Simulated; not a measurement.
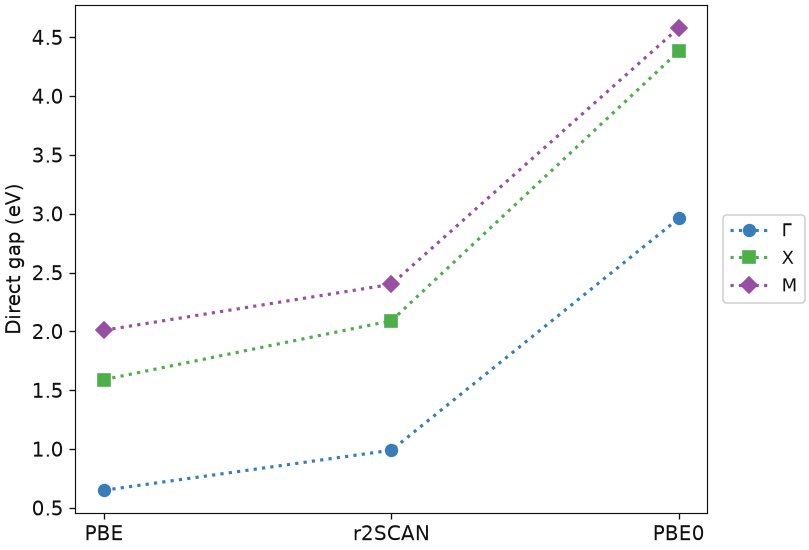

Direct gap at each named k point, by several methods on one cell of pyrite-type FeS₂, space group Pa-3 (No. 205), 12 atoms in the cell, relaxed with r2SCAN; cubic a = 5.403 Å. All runs are without spin-orbit coupling and carry no moments. In some of the methods the smallest gap is indirect or lies off these points.

| method | program | Γ (eV) | X (eV) | M (eV) |
| --- | --- | --- | --- | --- |
| PBE | unnamed code | 0.65 | 1.59 | 2.01 |
| r2SCAN | unnamed code | 0.99 | 2.09 | 2.40 |
| PBE0 | unnamed code | 2.96 | 4.38 | 4.58 |

Question: What does dielectric-dependent PBE0 give? It was run as: dielectric-dependent PBE0, built-in PAW set, 4×4×4 k mesh, 420 eV cutoff, fixed occupations.

Answer: dielectric-dependent PBE0 gives 1.11 eV at Γ, 2.11 eV at X and 2.47 eV at M, which is +0.46 eV from PBE at Γ.

Question: Does dielectric-dependent PBE0 open these direct gaps by one amount over PBE?

Answer: The shifts are +0.46 eV at Γ, +0.52 eV at X and +0.46 eV at M, and at points that aren't plotted +0.57 eV (R): over the named points that both runs hold, a spread of 0.11 eV on a mean of 0.50 eV, so one shift describes them only roughly.

Question: How do the methods rank at Γ?

Answer: From low to high: PBE 0.65, r2SCAN 0.99, dielectric-dependent PBE0 1.11, PBE0 2.96 eV.

Settings. PBE: built-in PAW set, 6×6×6 k mesh, 420 eV cutoff, Fermi-Dirac smearing of 0.02 eV. r2SCAN: built-in PAW set, 6×6×6 k mesh, 500 eV cutoff, fixed occupations. PBE0: built-in PAW set, 4×4×4 k mesh, 420 eV cutoff, fixed occupations.

These are four of the 7 methods that were run on this cell. The cell comes from a database of computed structures, and whether it is the stable form of this composition wasn't checked. r2SCAN, dielectric-dependent PBE0 and PBE0: the PAW data sets were made with another functional. LDA, GGA and most meta-GGA functionals understate gaps. Over all k points computed the smallest gap is 0.61 eV in PBE, 0.91 eV in r2SCAN and 1.02 eV in dielectric-dependent PBE0, from the valence top at a point off the named ones to the conduction bottom at Γ.

Cost: 4 timed runs behind this (inputs of 12 atoms) needed 4.7 to 89 s of wall time each, on 8 threads of AMD EPYC 7R43 (Zen 3). For example: PBE band structure, 4.7 s; r2SCAN single point, 5.1 s; PBE0 single point, 89 s. Launch command: `dft run input.yaml --threads 8 --pin off --max-ram 12902MiB --backend cpu --events-out ev --progress --plain --runs-dir out`. Each time covers all that its run computed. The hosts were shared with other jobs. The program was a development build.
